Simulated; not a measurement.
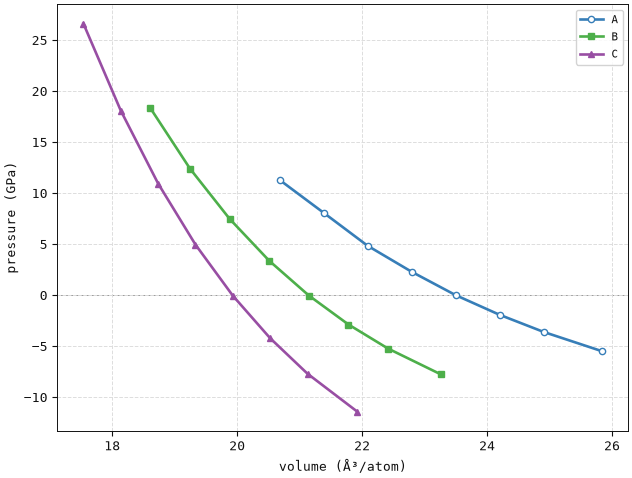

The plot gives the computed pressure against volume, with one curve for each compound, for PtPb, SbPd and SnIr (all in space group P6_3/mmc (No. 194)). The labels are replaced by letters.

Computed with an electronic-structure code: third-order Birch-Murnaghan fit to density functional energies at scaled volumes of the given relaxed cell, shape and atoms relaxed at each volume (as far as symmetry leaves them free); energies count from the fitted minimum; plane waves with PAW datasets, Γ-centred k mesh. Level: PBE, no spin polarisation.

- wave cutoff: 420 eV
- occupations: Gaussian
- smearing width: 0.1 eV

**Which letter stands for which compound?**

A: PtPb; B: SbPd; C: SnIr.

Run times: 24 of the runs behind this (inputs of 4 atoms) took 22 to 69 s of wall time each (median 30 s), on one thread of various Intel Xeon processors. The hosts were shared, so the times are rough. The program was a development build.
